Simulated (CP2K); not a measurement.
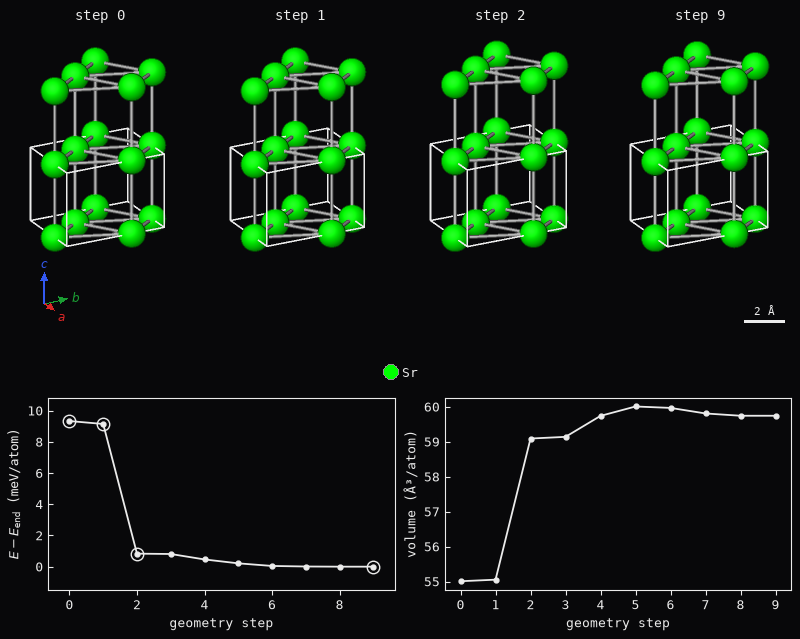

Frames of a relaxation of a crystal of Sr (set up in P-62m), marked on the history of the run. A ball-and-stick model of the cell of the calculation, repeated 1 × 1 × 2 with one cell outlined, seen slightly off an axis.

The run lets cell and atoms move.

The calculation used Kohn-Sham DFT of a periodic cell, PBE, GTH-PBE with UZH-TZVP basis in CP2K 2026.2.

The input:
```
&GLOBAL
  PROJECT sr_vcrelax
  RUN_TYPE CELL_OPT
  PRINT_LEVEL LOW
&END GLOBAL
&FORCE_EVAL
  METHOD QS
  STRESS_TENSOR ANALYTICAL
  &DFT
    BASIS_SET_FILE_NAME BASIS_MOLOPT_UZH
    POTENTIAL_FILE_NAME POTENTIAL_UZH
    &MGRID
      CUTOFF 600
      REL_CUTOFF 60
      NGRIDS 5
    &END MGRID
    &QS
      METHOD GPW
      EPS_DEFAULT 1.0E-10
      EXTRAPOLATION USE_PREV_P
    &END QS
    &KPOINTS
      SCHEME MONKHORST-PACK 5 5 7
      GAMMA_CENTERED T
    &END KPOINTS
    &SCF
      SCF_GUESS ATOMIC
      EPS_SCF 1.0E-6
      MAX_SCF 100
      ADDED_MOS 12
      CHOLESKY OFF
      EPS_EIGVAL 1.0E-7
      &DIAGONALIZATION ON
        ALGORITHM STANDARD
      &END DIAGONALIZATION
      &MIXING ON
        METHOD BROYDEN_MIXING
        ALPHA 0.4
        BETA 1.5
        NBUFFER 8
      &END MIXING
      &SMEAR ON
        METHOD FERMI_DIRAC
        ELECTRONIC_TEMPERATURE 580.23
      &END SMEAR
    &END SCF
    &XC
      &XC_FUNCTIONAL PBE
      &END XC_FUNCTIONAL
    &END XC
    &PRINT
      &KPOINTS ON
      &END KPOINTS
      &MULLIKEN ON
        &EACH
          CELL_OPT 0
        &END EACH
        ADD_LAST NUMERIC
      &END MULLIKEN
      &MO ON
        ENERGIES T
        OCCUPATION_NUMBERS T
        &EACH
          QS_SCF 0
          CELL_OPT 0
        &END EACH
        ADD_LAST NUMERIC
      &END MO
      &LOWDIN ON
        &EACH
          CELL_OPT 0
        &END EACH
        ADD_LAST NUMERIC
      &END LOWDIN
      &HIRSHFELD ON
        SHAPE_FUNCTION DENSITY
        &EACH
          CELL_OPT 0
        &END EACH
        ADD_LAST NUMERIC
      &END HIRSHFELD
    &END PRINT
  &END DFT
  &SUBSYS
    &CELL
      A 7.0659524677 0.0000000000 0.0000000000
      B -3.5329762338 6.1192943389 0.0000000000
      C 0.0000000000 0.0000000000 3.8166326050
      PERIODIC XYZ
    &END CELL
    &COORD
      SCALED
      Sr  0.6657832900 0.0000000000 0.0000000000
      Sr  0.3342167100 0.3342167100 0.0000000000
      Sr  0.0000000000 0.6657832900 0.0000000000
    &END COORD
    &KIND Sr
      BASIS_SET TZVP-MOLOPT-PBE-GTH-q10
      POTENTIAL GTH-PBE-q10
    &END KIND
    &PRINT
      &ATOMIC_COORDINATES ON
      &END ATOMIC_COORDINATES
      &CELL ON
      &END CELL
    &END PRINT
  &END SUBSYS
  &PRINT
    &FORCES ON
    &END FORCES
    &STRESS_TENSOR ON
    &END STRESS_TENSOR
  &END PRINT
&END FORCE_EVAL
&MOTION
  &CELL_OPT
    OPTIMIZER BFGS
    MAX_ITER 40
    MAX_FORCE [eV*angstrom^-1] 0.03
    RMS_FORCE [eV*angstrom^-1] 0.03
    MAX_DR 1.0E-2
    RMS_DR 1.0E-2
    EXTERNAL_PRESSURE [bar] 0.0
    PRESSURE_TOLERANCE [bar] 200
    KEEP_SPACE_GROUP T
  &END CELL_OPT
  &PRINT
    &TRAJECTORY ON
    &END TRAJECTORY
    &CELL ON
    &END CELL
    &FORCES ON
    &END FORCES
    &STRESS ON
    &END STRESS
    &RESTART OFF
    &END RESTART
    &RESTART_HISTORY OFF
    &END RESTART_HISTORY
  &END PRINT
&END MOTION
```

Run as
```bash
OMP_NUM_THREADS=1 cp2k.psmp -i sr_vcrelax.inp -o sr_vcrelax.out
```

**What happens along the run?**

The atoms keep their places relative to the cell (all moves are under 0.005 Å). The drawn cell changes as follows: a = b 7.066 → 7.193 Å (+1.8 %), c 3.817 → 3.977 Å (+4.2 %), γ 120.0° → 119.4°; the volume changes by +8.6 %. Some distances before and after: Sr–Sr 3.817 → 3.977 Å, Sr–Sr 4.090 → 4.189 Å, Sr–Sr 4.074 → 4.172 Å, Sr–Sr 4.090 → 4.152 Å. Within 0.06 Å the space group is P6/mmm at the start and Cmmm at the end; at a tighter tolerance it can be lower. After 9 geometry steps the energy has fallen by 9.3 meV per atom. Largest force component: 0.016 eV/Å at the start, 0.014 eV/Å at the end. From step 0 to 1: energy −0.2 meV per atom. From step 1 to 2: Sr atoms move most (0.02 Å), volume +7.3 %, energy −8.3 meV per atom. From step 2 to 9: Sr atoms move most (0.02 Å), volume +1.1 %, energy −0.8 meV per atom.

Run time: the PBE cell relaxation behind this (3 atoms in its input) took 3.9 min (wall time) on one thread of Intel Xeon Platinum 8259CL (Skylake/Cascade Lake). The host was shared, so the time is rough.
